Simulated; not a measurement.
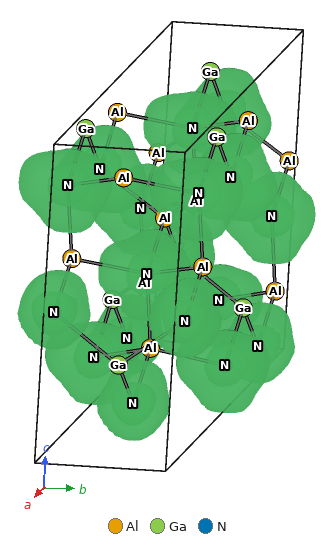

Al2GaN3. Isosurface of the ELF at 0.75 (green), seen slightly off an axis. Core shells and regions of very low density are left out. Sticks mark near contacts.

Space group Cm; a cell that goes back to a database of computed crystals (as listed there, or changed since), not necessarily the ambient phase; computed pressure about 5 GPa in this cell.

All numbers below come from DFT r2SCAN, scalar-relativistic, plane waves, PAW.

The calculation's input:

```
crystal:
  lattice:
    - [5.6923139655, -1.5536394257, 0.0006114402]
    - [5.6923139655, 1.5536394257, 0.0006114402]
    - [-1.8797737674, 0.0, 7.1113650299]
  atoms:
    - { symbol: Al, position: [0.9442197405, 0.9442197405, 0.3892590083] }
    - { symbol: Al, position: [0.8889101871, 0.8889101871, 0.7767102001] }
    - { symbol: Al, position: [0.2230719697, 0.2230719697, 0.4444706037] }
    - { symbol: Al, position: [0.5540067791, 0.5540067791, 0.1131675375] }
    - { symbol: Ga, position: [0.2771546817, 0.2771546817, 0.0576137604] }
    - { symbol: Ga, position: [0.6096536818, 0.6096536818, 0.7217306375] }
    - { symbol: "N", position: [0.1475001457, 0.1475001457, 0.185067609] }
    - { symbol: "N", position: [0.4815140379, 0.4815140379, 0.8526665329] }
    - { symbol: "N", position: [0.8183359243, 0.8183359243, 0.5150535137] }
    - { symbol: "N", position: [0.7645752801, 0.7645752801, 0.9014835798] }
    - { symbol: "N", position: [0.0952330005, 0.0952330005, 0.5642867912] }
    - { symbol: "N", position: [0.4311895716, 0.4311895716, 0.2432912158] }
basis:
  ecutwfc: 500
kpoints:
  mp_grid: { grid: [8, 8, 4] }
hamiltonian:
  xc: r2scan
scf:
  occupations: { method: gaussian, width: 0.02 }
output:
  forces: true
  stress: true
  eigenvalues: true
  write_density: true
  write_potential: true
  elf: true
  volumetric_format: npy
relax:
  adjacent_minimum: "off"
  f_tol: 0.008
  max_steps: 50
  cell: { stress_tol: 0.08, p_target: 5.0 }
```

Launched as:

```sh
dft run input.yaml --threads 2 --pin off --max-ram 5120MiB --backend cpu --events-out ev --progress --plain --runs-dir out
```

Below, planes, directions and counts refer to the conventional cell (a = 11.38 Å, b = 3.11 Å, c = 7.36 Å, α = 90.00°, β = 104.78°, γ = 90.00°).

> Describe the localisation domains.

The surface consists of twelve regions on N in which the atom's valence shell and bonds are merged, counted in one cell of 24 atoms. Any copies at cell faces, edges or corners count once. Along the contacts the grid gives the following. Al–N (1.87 Å): the ELF peaks at about 0.90 between the atoms: a polar covalent bond. Ga–N (1.92 Å): the ELF peaks at about 0.85 in the valence shell of N, 0.7 Å from its nucleus, and is about 0.50 at the midpoint.

The run behind this (12 atoms in its input) needed 3.8 min (wall time) on 2 threads of Intel Xeon at 2.5 GHz (Skylake/Cascade Lake), with a peak memory of 1.1 GiB. The host was shared, and the program was a development build.
